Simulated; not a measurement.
Run report: Cu₂Se, single-point calculation

- system: Cu₂Se (F-43m, 3 atoms in the cell)
- method: DFT, PBE, plane waves, PAW, no spin polarisation

The structure derives from an entry of the Crystallography Open Database.

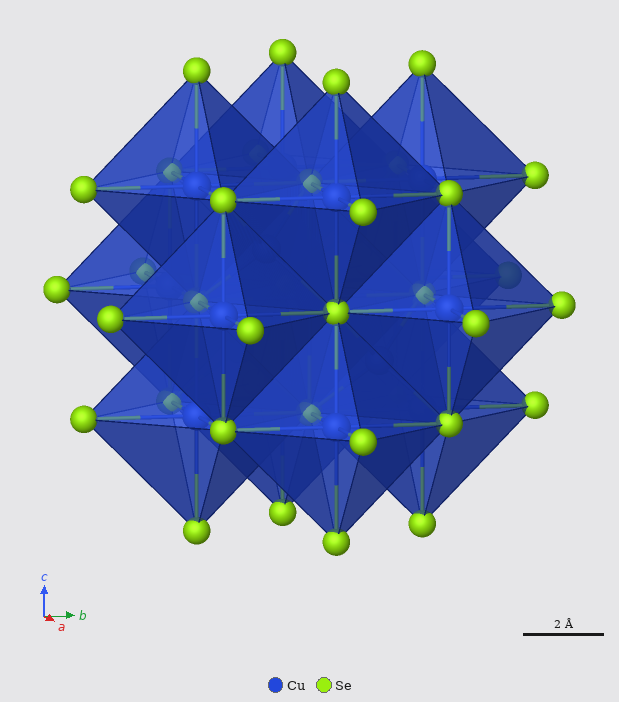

**Figure 1.** The input geometry (polyhedral view of the cell 4 times as large as that of the calculation, set on its symmetry axes, seen slightly off an axis; polyhedra are completed across the faces of the cell).

### The input
```yaml
crystal:
  lattice:
    - [0.0, 2.9014527701, 2.9014527701]
    - [2.9014527701, 0.0, 2.9014527701]
    - [2.9014527701, 2.9014527701, 0.0]
  atoms:
    - { symbol: Cu, position: [0.75, 0.75, 0.75] }
    - { symbol: Cu, position: [0.5, 0.5, 0.5] }
    - { symbol: Se, position: [0.0, 0.0, 0.0] }
basis:
  ecutwfc: 420
kpoints:
  mp_grid: { grid: [14, 14, 14] }
hamiltonian:
  xc: pbe
scf:
  occupations: { method: gaussian, width: 0.1 }
  algorithm: direct_min
output:
  forces: true
  eigenvalues: true
  stress: true
```

Hardware: 1 thread of Intel Xeon @ 2.70GHz, 189 GiB of memory available, shared host.

Launch command:
```bash
dft run input.yaml --threads 1 --pin off --max-ram 2560MiB --backend cpu --events-out ev --progress --plain --runs-dir out
```

### Log
```
Engine: dft, x86_64-unknown-linux-gnu
Pseudopotentials: kind: paw
Pseudopotential: Cu, paw, valence charge 19, recommended cutoff 420 eV (normal), Cu.paw
Pseudopotential: Se, paw, valence charge 16, recommended cutoff 420 eV (normal), Se.paw
Functional definition: PBE
  parameter kappa = 0.804
  parameter beta = 0.06672455060314922
  exchange = pbe_x(kappa = kappa, mu = beta*pi^2/3)
  correlation = pbe_c(beta = beta)
Crystal: 3 atoms, lattice volume = 48.851 Å³
Basis set: ecut = 420 eV, 941 PW (Γ), exchange–correlation on 60×60×60 points (8 copies of the dense FFT grid, shifted against one another)
Bands: 33, of which v1, the nominal top of the filled ones, is band 27 counted from 1 (26 counted from 0)
Symmetry: 24 space group operations
Space group: F-43m (ITA 216), of the structure as read, at distance tolerance 3.7e-5 Å
k-points: 104 of 2744 (time reversal used)
Non-local potential: Cu, projectors of the file, l = 0: 3, l = 1: 2, l = 2: 3, l = 3: 1
Non-local potential: Se, projectors of the file, l = 0: 2, l = 1: 2, l = 2: 3, l = 3: 1
PAW form: soft (Blöchl's): semilocal exchange-correlation on the pseudo side does not see the compensation charge
PAW one-centre angular grid: Cu, 590 points (default); XC on 64 Gauss nodes
PAW one-centre angular grid: Se, 590 points (default); XC on 64 Gauss nodes
Initial density: superposition of atomic densities (neutral atoms: chi_scale 0, normalization atom), corrected by the library's trained network
Initial wavefunctions: pseudopotential atomic-orbital guess
Functional: x = pbe(κ = 0.804, μ = 0.2195149727645171), c = pbe(β = 0.06672455060314922)
SCF iter   1: F=—  HF=-18719.302594 eV  |F-HF|=—  |Δ(HF+E_count)|=         —  Δρ=6.36e-3  dr2=1.81e-2  ethr=1.77e-3  ⟨swp⟩=9.3  Hψ=14651  notcnv=3
preconditioner: auto → Kerker (q_TF=auto, 2.774 Å⁻¹)  [metal: Δε(μ)=0.041 eV  Ē_g=9.446 eV  σ=0.100 eV  W_gap=0.23  n_scr=14 (ndim 8)  ℏωp=28.1 eV  f_vac=0.070  D(μ)=0.34/eV (n_scr^D=0)]
SCF iter   2: F=—  HF=-18719.300699 eV  |F-HF|=—  |Δ(HF+E_count)|=   1.89e-3  Δρ=4.30e-3  dr2=5.42e-3  ethr=3.34e-5  ⟨swp⟩=4.7  Hψ=8297  notcnv=0  defer=38
SCF iter   3: F=—  HF=-18719.299581 eV  |F-HF|=—  |Δ(HF+E_count)|=   1.12e-3  Δρ=1.62e-3  dr2=8.83e-4  ethr=1.00e-5  ⟨swp⟩=2.1  Hψ=6312  notcnv=0  defer=10
iter 4 solved again at ethr=3.63e-9 eV; its pass at ethr=1.63e-6 eV (dr2=1.96e-6 eV) is discarded
SCF iter   4: F=—  HF=-18719.299397 eV  |F-HF|=—  |Δ(HF+E_count)|=   1.84e-4  Δρ=4.67e-5  dr2=1.59e-6  ethr=3.63e-9  ⟨swp⟩=4.0  Hψ=17076  notcnv=0  defer=2
eigensolver tolerance schedule: the retry pair's looser diagonalisation over-reported the residual by 0.23 of it (diagonalisation noise at 0.23 of the residual, at the tolerance the schedule requests for it); recorded, not acted on — ethr = c·dr2/N_el stays at c = 1.0e-1
SCF iter   5: F=-18719.299397 eV  HF=-18719.299397 eV  |F-HF|=1.81e-8  |Δ(HF+E_count)|=   4.82e-7  Δρ=5.19e-6  dr2=7.23e-9  ethr=2.95e-9  ⟨swp⟩=2.1  Hψ=6261  notcnv=0  defer=1
SCF 1 converged in 5 iterations: F = -18719.299397 eV  dr2 = 7.23e-9
  Residual-converged pass: ⟨swp⟩=3.8  Hψ=9220  notcnv=0  max |occ|·‖R‖ = 6.7e-6 eV (tolerance 6.7e-6 eV)  dr2=1.04e-8  dr2_onsite=1.17e-8  max |Δocc| = 1.7e-9
  greatest PAW one-centre occupation: 1.000 electrons in one spin orbital (limit 2), on the Cu atom at site 1 (counted from 0), in its partial waves of l = 0
```

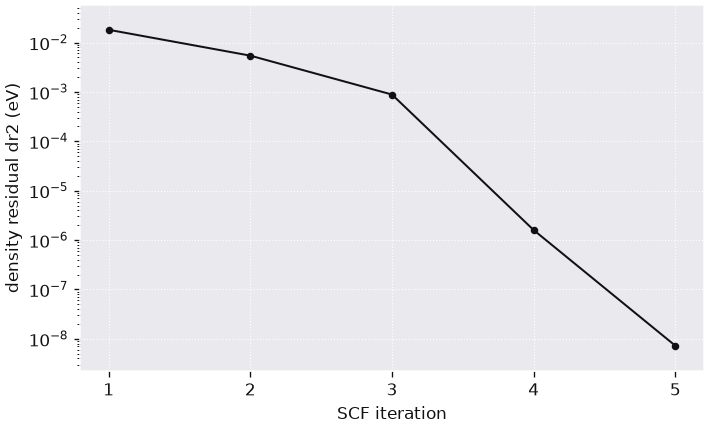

**Figure 2.** Convergence of the self-consistent field: density residual dr2 against the SCF iteration. The residual falls at every step.

```
SCF converged after 5 iterations
Stability not checked: this state was not tested for a lower state beside it, because a direct minimisation reached the state, and no test of it is asked (direct_minimisation; see scf.lower_state_search)
Free energy (F): -18719.299397 eV
Harris-Foulkes:  -18719.299397 eV  (|F-HF|=1.81e-8)
Internal energy: -18719.297610 eV  (E = F + TS)
E sigma→0 (E₀):  -18719.298503 eV
Entropy (-TS):   -0.001787 eV (-0.596 meV/atom)
Fermi energy:    12.548226 eV
--- Per-component energies (eV) ---
  E_band       = -1191.062308
  E_kinetic    = 718.573564
  E_local      = -11724.083916  (includes V_loc(G=0)·N_el)
  E_nonlocal   = 203.013921
  E_hartree    = 5326.216142
  E_xc         = -280.676645
  E_vxc        = -325.867018  (∫ρ·V_xc dr)
  E_paw        = -5253.544190  (= ΣΔE_a)
  E_vpaw       = -715.134728  (= ΣTr[D̂ρ^β])
  E_aug_tail   = -0.000150  (compensation charges beyond the density's cutoff)
  E_ewald      = -7708.796335
  E_smearing   = -0.001787  (= −TS)
  E_closure    = -0.000000  (closes the sum)
  Σ components = -18719.299397   (vs F -18719.299397, Δ=0.00e0)
--- Forces (eV/Å), atoms counted from 1 ---
  atom   1  Cu    -0.00000000     0.00000000    -0.00000000
  atom   2  Cu     0.00000000    -0.00000000     0.00000000
  atom   3  Se    -0.00000000    -0.00000000    -0.00000000
  max |Σ_I F_I| component: 1.85e-17 eV/Å
--- Stress (GPa, compression-positive) ---
        0.028727       0.000000      -0.000000
       -0.000000       0.028727       0.000000
       -0.000000       0.000000       0.028727
  P = ⅓ Tr σ = 0.0287 GPa (0.287 kbar)
--- Band table (eV; the first three rows and the last of 104) ---
  k-point 0: bands = ["-100.0796", "-99.1910", "-57.4666", "-57.4666", "-57.4666", "-56.6014", "-56.6014", "-56.6014", "-35.7834", "-35.7834", "-35.7834", "-35.7805", "-35.7805", "-1.8915", "8.1990", "8.1990", "8.1990", "9.2790", "9.2790", "10.1607", "10.1607", "10.1607", "10.8883", "10.8883", "10.8966", "12.3408", "12.3408", "12.3408", "17.9131", "17.9131", "17.9131", "20.9187", "20.9187"]
  k-point 1: bands = ["-100.0796", "-99.1910", "-57.4666", "-57.4666", "-57.4666", "-56.6014", "-56.6014", "-56.6014", "-35.7834", "-35.7834", "-35.7834", "-35.7805", "-35.7805", "-1.8571", "8.0430", "8.1884", "8.1884", "9.2961", "9.2961", "10.0440", "10.1478", "10.1478", "10.8871", "10.8871", "10.9595", "12.3427", "12.3427", "12.4975", "17.6499", "17.9025", "17.9025", "20.6749", "20.6749"]
  k-point 2: bands = ["-100.0795", "-99.1910", "-57.4666", "-57.4666", "-57.4666", "-56.6015", "-56.6014", "-56.6014", "-35.7834", "-35.7834", "-35.7834", "-35.7805", "-35.7805", "-1.7580", "7.6317", "8.1601", "8.1601", "9.3403", "9.3403", "9.8343", "10.1171", "10.1171", "10.8831", "10.8831", "11.0381", "12.3476", "12.3476", "12.8644", "17.1869", "17.8006", "17.8006", "20.4244", "20.4244"]
  k-point 103: bands = ["-100.0795", "-99.1911", "-57.4670", "-57.4670", "-57.4663", "-56.6020", "-56.6012", "-56.6012", "-35.7834", "-35.7833", "-35.7832", "-35.7805", "-35.7804", "-0.8398", "6.6366", "7.3920", "7.7350", "8.9761", "9.4642", "9.4858", "9.6224", "10.0347", "10.6529", "10.7974", "10.8250", "10.9522", "11.0020", "14.8522", "16.8972", "17.2884", "19.1607", "21.5583", "23.0799"]
```

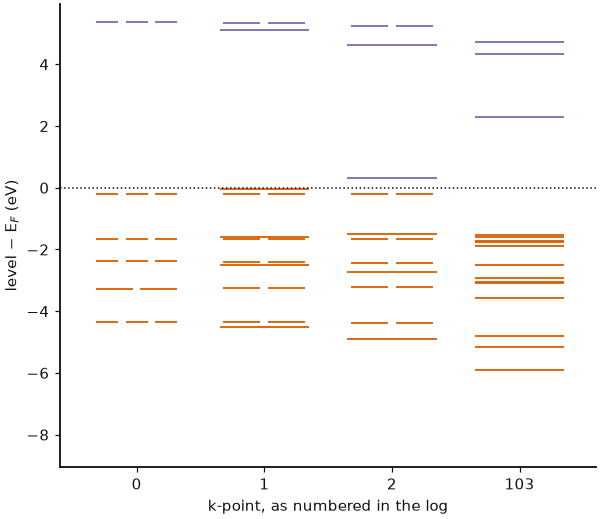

**Figure 3.** Kohn–Sham levels near the Fermi level (dotted) at the few k-points that the log prints; levels within 0.02 eV of each other stand side by side. The system is metallic on the full mesh.

### Key numbers

| quantity | value |
| --- | --- |
| outcome | converged |
| space group (tolerance 0.01 Å) | F-43m (216) |
| electrons treated | 54 |
| free energy | −18719.2994 eV |
| Fermi energy | 12.548 eV |
| gap on the k-point mesh | none (metallic) |
| pressure | 0.03 GPa |
| largest force (length of the vector) | under 0.001 eV/Å |
| wall time | 33 s |
| peak memory | 0.73 GiB |

### Remarks

Settings chosen away from the usual ones: scf.algorithm set to direct_min.
